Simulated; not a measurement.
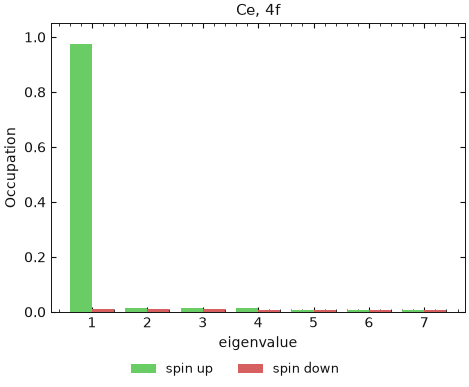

Describe the figure.

Eigenvalues of the local occupation matrix of the f shell (Löwdin-orthogonalised atomic projectors). System: CeB₂Rh₃, space group P6/mmm, 6 atoms in the cell, CeB2Rh3 type. Method: DFT PBE+U, scalar-relativistic, plane waves, PAW, Ueff = 5 eV on Ce f, spin-polarised, 6×6×8 k mesh, 420 eV cutoff.

Counting eigenvalues over 0.6 as filled, Ce has 1 filled f state (f¹), 1 up and 0 down; the eigenvalues sum to 1.1.

The run may have settled in a state above the lowest, so this need not be the ground state.

The PBE+U single point behind this (6 atoms in its input) needed 7.4 s of wall time on 4 threads of Arm Neoverse V2, with a peak memory of 0.74 GiB. The host was shared with other jobs. The program was a development build.
